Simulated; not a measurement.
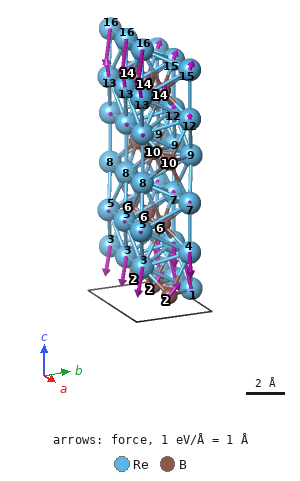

Starting geometry of a slab of composition Re3B (cut from the Cmcm phase) with the computed forces as purple arrows. The picture is a ball-and-stick view of the 3 × 1 repeat of the cell, outlined in the plane, without the vacuum, seen slightly off an axis.

The slab is the (0 0 1) face of Re3B.

These are results of DFT PBEsol, scalar-relativistic, plane waves, PAW, not measurements.

Input file:
```yaml
crystal:
  lattice:
    - [2.8811395903, 0.0, 0.0]
    - [-1.4405697951, 4.6631654736, 0.0]
    - [0.0, 0.0, 28.1980641635]
  atoms:
    - { symbol: Re, position: [0.4244663048, 0.8489326096, 0.2659757052] }
    - { symbol: B, position: [0.7454673202, 0.4909346404, 0.2659757052] }
    - { symbol: Re, position: [0.1330637304, 0.2661274609, 0.3136894304] }
    - { symbol: Re, position: [0.8669362696, 0.7338725391, 0.3472025587] }
    - { symbol: Re, position: [0.5755336952, 0.1510673904, 0.3949162839] }
    - { symbol: B, position: [0.2545326798, 0.5090653596, 0.3949162839] }
    - { symbol: Re, position: [0.8669362696, 0.7338725391, 0.4426300091] }
    - { symbol: Re, position: [0.1330637304, 0.2661274609, 0.4761431374] }
    - { symbol: Re, position: [0.4244663048, 0.8489326096, 0.5238568626] }
    - { symbol: B, position: [0.7454673202, 0.4909346404, 0.5238568626] }
    - { symbol: Re, position: [0.1330637304, 0.2661274609, 0.5715705878] }
    - { symbol: Re, position: [0.8669362696, 0.7338725391, 0.6050837161] }
    - { symbol: Re, position: [0.5755336952, 0.1510673904, 0.6527974413] }
    - { symbol: B, position: [0.2545326798, 0.5090653596, 0.6527974413] }
    - { symbol: Re, position: [0.8669362696, 0.7338725391, 0.7005111666] }
    - { symbol: Re, position: [0.1330637304, 0.2661274609, 0.7340242948] }
basis:
  ecutwfc: 420
kpoints:
  mp_grid: { grid: [13, 8, 1] }
hamiltonian:
  xc: pbesol
scf:
  occupations: { method: gaussian, width: 0.1 }
output:
  forces: true
  eigenvalues: true
  write_density: true
  write_potential: true
  elf: true
  volumetric_format: npy
relax:
  adjacent_minimum: "off"
  f_tol: 0.02
  max_steps: 60
efield:
  axis: 3
  dipole_correction: true
  ramp_width: 0.04
```

Run as
```bash
dft run input.yaml --threads 4 --pin off --max-ram 10240MiB --backend cpu --events-out ev --progress --plain --runs-dir out
```

Q: What follows when this structure is relaxed?

A: It isn't relaxed: the largest force vector, on Re1, is 2.35 eV/Å. The final displacements have little in common with the starting forces (cosine between the two patterns 0.26). The largest moves relative to the layer's centre, 0.45 Å, are those of Re15 and Re16. Re15 goes at 77° to the normal (+c side). Largest moves by element: Re 0.45 Å, B 0.32 Å. The cell stays as it was. Near-neighbour distances that change, for instance: B14–Re16 2.555 → 2.181 Å, Re3–B6 2.555 → 2.860 Å, Re13–Re15 3.033 → 3.309 Å, B10–Re12 2.555 → 2.830 Å. Among the angles between lasting bonds that change: Re1–B2–Re3 141.0° → 147.1°, Re3–B2–Re4 70.6° → 76.3°, Re3–B2–Re3 80.4° → 84.3°. Over 8 geometry steps the energy falls by 0.789 eV per cell of the calculation. Largest force component: 2.3 eV/Å at the start, 0.0059 eV/Å at the end.

Run time: the PBEsol relaxation behind this (16 atoms in its input) took 12 min on 4 threads of Intel Xeon Platinum 8488C (Sapphire Rapids), with a peak memory of 2.2 GiB. The host was shared, so the time is rough. The program was a development build.
